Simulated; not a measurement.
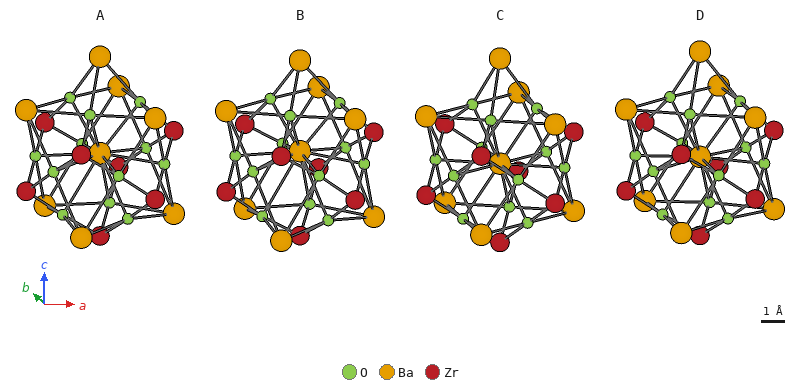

4 geometries from one relaxation of an interface cell of composition BaZrO3, in shuffled order. A ball-and-stick model of the atoms within 5.0 Å of the atom that moves most (axes of the cell of the calculation (origin shifted)), seen slightly off an axis.

Case: symmetric tilt boundary Sigma 3 (1 1 1), mirror on a plane, shift [0, 0].

These are results of DFT PBE, scalar-relativistic, plane waves, PAW, not measurements. (plane-wave cutoff 420 eV; k-point mesh 6 × 6 × 2; occupations gaussian; smearing width 0.05 eV; no spin polarisation; cell relaxed at fixed a, b, alpha, beta, gamma; force threshold 0.02 eV/Å; at most 60 steps)

> Order the frames from highest to lowest energy.

C, D, A, B. They are steps 0, 1, 2, 9, at +4.426 eV per cell of the calculation, +0.582 eV per cell of the calculation, +0.231 eV per cell of the calculation relative to the last. The largest moves relative to the cell, 0.40 Å, are those of Ba atoms. By element the largest moves are Ba 0.40 Å, Zr 0.22 Å, O 0.13 Å. The volume changes by +2.5 %, with a = b unchanged at 5.978 Å, c 14.643 → 15.009 Å (+2.5 %). Near-neighbour distances that change, for instance: Ba–O 2.989 → 3.393 Å, Ba–O 2.989 → 2.805 Å, Ba–Zr 3.661 → 3.508 Å, O–Zr 2.114 → 2.043 Å. Bond angles that change, for instance: Ba–O–Ba 180.0° → 164.8°, Zr–O–Zr 180.0° → 173.6°, Ba–O–Ba 90.0° → 96.0°. Over 7 accepted moves (9 points after the start) the energy falls by 4.426 eV per cell of the calculation. The largest force component goes from 7.8 to 0.0025 eV/Å. Pressure: 3.50 GPa at the start and 1.84 GPa at the end. The SCF was repeated twice at an unchanged geometry on a basis and grid sized afresh for the cell, which shifted the energy by 40.5 meV per cell of the calculation at most. The run took 4.4 min on 4 threads of Arm Neoverse V1, on a shared host, peak memory 2.1 GiB.
